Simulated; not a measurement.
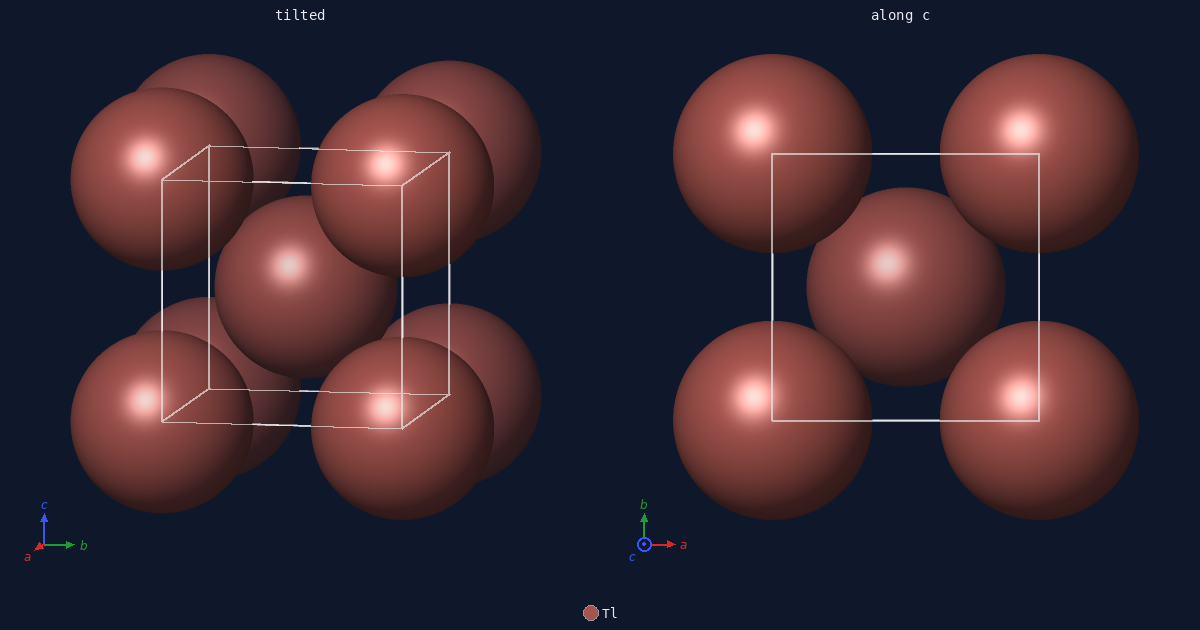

Crystal structure, space-filling style, seen slightly off an axis and along the c axis. The parallelepiped is the conventional unit cell.

Tl, body-centred cubic (W type), space group Im-3m (No. 229), a = 3.882 Å, b = 3.882 Å, c = 3.882 Å, α = 90.00°, β = 90.00°, γ = 90.00°. The structure was taken from a structure as deposited in the Crystallography Open Database. Earlier steps of the study may have refined or changed the cell and positions. It went into a calculation with the program.

This one geometry was computed with an electronic-structure code (DFT, plane waves, PAW) at three levels of theory: r2SCAN, PBE+D3(BJ) and PBEsol.

Q: Which level gives the highest pressure at this volume, and what does that say about its equilibrium volume?

A: Highest: r2SCAN (1.0 GPa), which points to the largest equilibrium volume. Lowest, with the smallest volume: PBEsol (-0.8 GPa). Levels within 0.5 GPa of each other can't be told apart.

Q: How does the band gap change with the level of theory?

A: All levels give a metal.

Q: Collect the results in a table.

A:
| level | cutoff (eV) | k-mesh of the run's cell | gap (eV) | pressure (GPa) |
| --- | --- | --- | --- | --- |
| r2SCAN | 500 | 20×20×20 | metal | 1.0 |
| PBE+D3(BJ) | 420 | 20×20×20 | metal | 0.4 |
| PBEsol | 420 | 20×20×20 | metal | -0.8 |

Gaps are taken on the k-mesh, the band path or extra points of each run.

Wall times: PBE+D3(BJ) single point, 2.8 s on one thread (processor not recorded); PBEsol single point, 3.1 s on one thread of Arm Neoverse V2; r2SCAN single point, 15 s on one thread of Arm Neoverse V1. The times give a sense of scale, and aren't a controlled comparison. Some hosts were shared with other jobs. The program was a development build.
